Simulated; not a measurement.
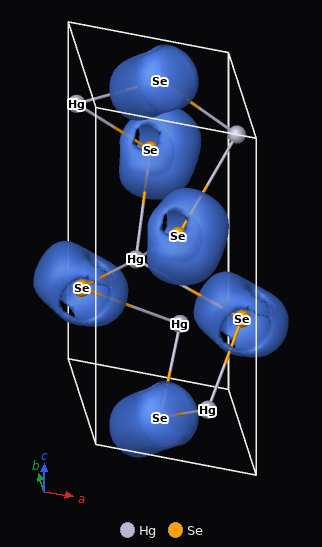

Figure. HgSe. Isosurface of the electron localisation function at 0.75 (blue), seen at an oblique angle. Only the valence region is drawn (cores and ρ < 0.01 e/Å³ removed). Sticks mark near contacts.

Space group P3₂21; a cell that goes back to a database of computed crystals (as listed there, or changed since), not necessarily the ambient phase; started from the database structure prototype, which need not be the ambient phase.

Theory: DFT, PBE0, plane waves, PAW.

Core electrons are frozen (PAW), and the valence fields are smoothed inside the atomic spheres.

Identify the bonds, lone pairs and shells in this picture.

The surface consists of three regions wrapped around Se (the valence shell of each), counted in one cell of 6 atoms. Any copies at cell faces, edges or corners count once. Profiles from the grid: Hg–Se (2.52 Å): the ELF is about 0.45 at the midpoint and 0.25 at its lowest between the atoms.

The PBE0 single point behind this (6 atoms in its input) needed 1.8 min of wall time on one NVIDIA H100 GPU, with 2 threads of AMD EPYC 7R13 (Zen 3). The host was shared, so the time is rough. The program was a development build.
